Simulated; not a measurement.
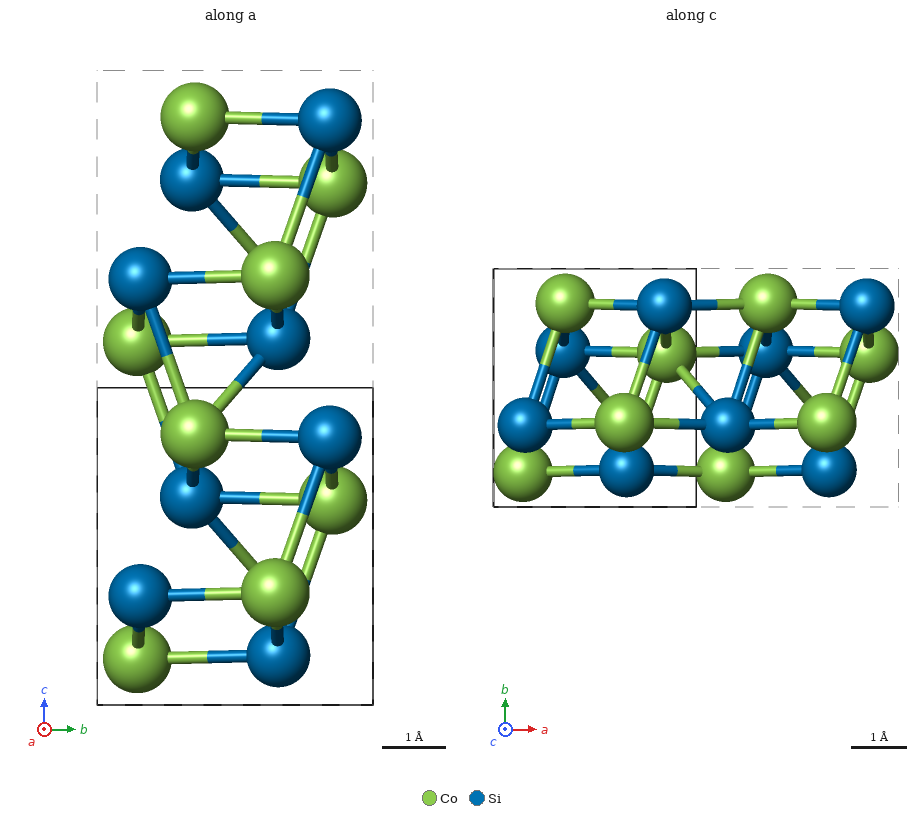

Crystal structure, ball-and-stick style, seen along the a axis and along the c axis. The structure is repeated 2×1×2 times; solid lines mark one conventional unit cell.

CoSi, space group P2_12_12_1 (No. 19), a = 3.73 Å, b = 4.39 Å, c = 5.04 Å, α = 90.00°, β = 90.00°, γ = 90.00°.

The numbers come from DFT PBEsol, scalar-relativistic, plane waves, PAW, using plane waves up to 420 eV, k-points about 0.17 Å⁻¹ apart, Gaussian smearing of 0.15 eV, no spin polarisation (a spin-restricted run, not always the ground state).

### What is the band gap, if any?

No gap: in this calculation bands cross the Fermi level.

### Under what pressure is the structure?

The computed pressure is 21.8 GPa (compressed: it would expand). The stress isn't hydrostatic: its largest component is 65.2 GPa in size.

Its origin is a structure as deposited in the Crystallography Open Database. The cell was then strained or its atoms displaced on purpose. The program was used for an electronic-structure calculation on it.

At this level of theory the run's own cell isn't at rest (compressed, at 22 GPa and forces up to 1.0 eV/Å), so its distances can differ from those at equilibrium, the more so the softer the solid.

Cost: the PBEsol single point behind this (8 atoms in its input) took 13 s (wall time) on 2 threads of AMD EPYC 9R45 (Zen 5), with a peak memory of 0.89 GiB. Command: `dft run input.yaml --threads 2 --pin off --max-ram 5120MiB --backend cpu --events-out ev --progress --plain --runs-dir out`. The host was shared with other jobs. The program was a development build.
